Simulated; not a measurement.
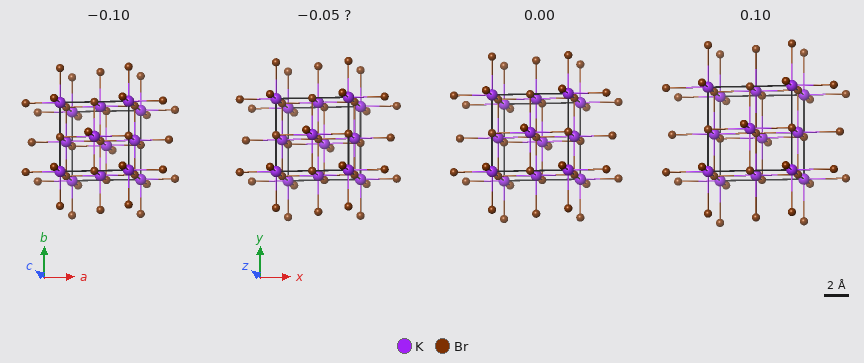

A scan of crystalline KBr (Fm-3m): the cell is strained equally along x and y, with the atoms kept at their fractional coordinates. x, y and z are the Cartesian axes of the input. Style: ball-and-stick. Shown: the conventional cell (4 times the calculation's cell), along the c axis, with a slight tilt. Lengths and directions refer to the drawn axes.

Method: DFT r2SCAN, scalar-relativistic, plane waves, PAW. Settings: plane-wave cutoff 500 eV; k-point mesh 6 × 6 × 6; occupations gaussian; smearing width 0.05 eV; no spin polarisation. Energies (free energies at the smearing named) are counted from the cell as listed in its source, which wasn't relaxed.

```tsv
strain	energy change (meV/atom)
−0.1000	167.2
−0.0750	85.6
−0.0500	?
−0.0250	9.0
0.0000	0.0
0.0250	3.7
0.0500	16.5
0.0750	35.7
0.0875	47.0
0.1000	59.1
```

Fill in the missing row.

A straight line between the two neighbours gives 47.3 meV/atom. A cubic through the four nearest rows (−0.1000, −0.0750, −0.0250, 0.0000) gives, with Lagrange weights, (−0.1667)(167.2) + (0.6667)(85.6) + (0.6667)(9.0) + (−0.1667)(0.0) = 35.2 meV/atom. The calculation gives 35.5 meV/atom, so the cubic is 0.3 meV/atom too low and the straight line 11.8 meV/atom too high, as the curve bends upwards here.

The whole profile:

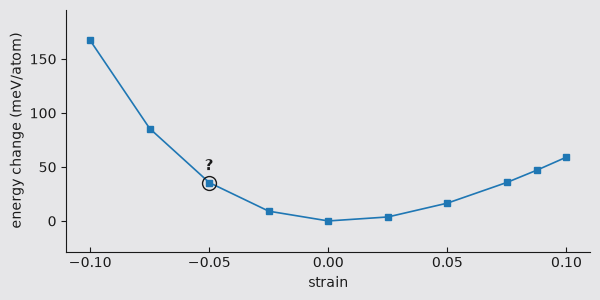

Cost: 8 of the runs behind this (r2SCAN single point; inputs of 2 atoms) needed 5.1 to 7.7 s of wall time each (median 6.4 s), on one thread of Arm Neoverse N1 or Arm Neoverse V1. Launch command of the longest: `dft run input.yaml --threads 1 --pin off --max-ram 2560MiB --backend cpu --events-out ev --progress --plain --runs-dir out`. The hosts were shared with other jobs. The program was a development build.
